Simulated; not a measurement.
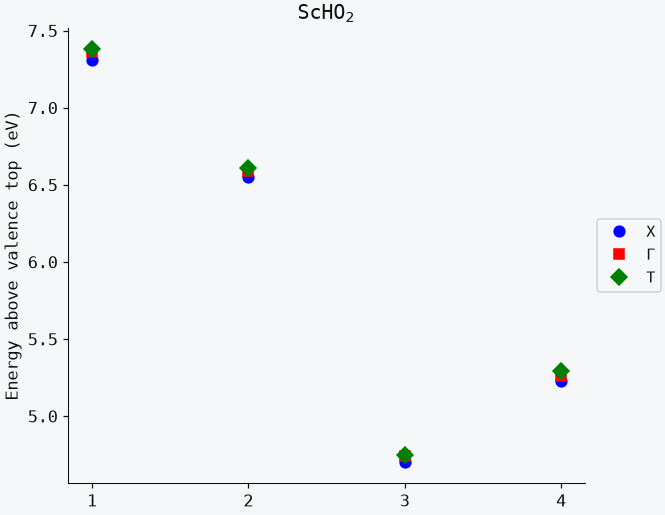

Lowest conduction level at each named k point, counted from the valence-band top at Γ, by several methods on one cell of ScHO2, space group Pnma, 16 atoms in the cell, relaxed with r2SCAN; a = 10.30 Å, b = 3.21 Å, c = 4.78 Å, α = 90.00°, β = 90.00°, γ = 90.00°. All runs are without spin-orbit coupling and carry no moments. In reduced coordinates of the cell that was run, X is (0, 0.5, 0) and T is (0.5, 0, 0.5).

Q: Which column is which method? They are PBE, PBE0, r2SCAN and HSE06.

A: 1 is PBE0; 2 is HSE06; 3 is PBE; 4 is r2SCAN.

| method | program | X (eV) | Γ (eV) | T (eV) |
| --- | --- | --- | --- | --- |
| PBE | unnamed code | 4.70 | 4.74 | 4.75 |
| r2SCAN | unnamed code | 5.23 | 5.26 | 5.29 |
| HSE06 | unnamed code | 6.55 | 6.59 | 6.61 |
| PBE0 | unnamed code | 7.31 | 7.36 | 7.38 |

Q: Does HSE06 shift these levels rigidly from PBE?

A: The shifts are +1.85 eV at X, +1.85 eV at Γ and +1.86 eV at T, and at points that aren't plotted +1.88 eV (Y), +1.91 eV (S), +1.85 eV (Z), +1.87 eV (U) and +1.91 eV (R): over the named points that both runs hold, a spread of 0.06 eV on a mean of 1.87 eV, so one shift describes them well.

Settings. PBE: built-in PAW set, 4×8×6 k mesh, 420 eV cutoff, Fermi-Dirac smearing of 0.02 eV. r2SCAN: built-in PAW set, 4×8×6 k mesh, 500 eV cutoff, fixed occupations. HSE06: built-in PAW set, 2×4×4 k mesh, 420 eV cutoff, fixed occupations. PBE0: built-in PAW set, 2×4×4 k mesh, 420 eV cutoff, fixed occupations.

The cell comes from a database of computed structures, and whether it is the stable form of this composition wasn't checked. r2SCAN, HSE06 and PBE0: the PAW data sets were made with another functional. LDA, GGA and most meta-GGA functionals understate gaps. HSE06 and PBE0: the k mesh is coarse, so the values aren't converged, least of all with exact exchange. In reduced coordinates of the cell that was run, Y is (0, 0, 0.5), S is (0, 0.5, 0.5), Z is (0.5, 0, 0), U is (0.5, 0.5, 0) and R is (0.5, 0.5, 0.5).

Wall-clock times with 16 atoms in the input: r2SCAN single point, 15 s; PBE band structure, 18 s; HSE06 single point, 68 s; PBE0 single point, 77 s. They ran on one NVIDIA H100 GPU, with 2 threads of AMD EPYC 7R13 (Zen 3). Each time covers all that its run computed. The hosts were shared, and the program was a development build.
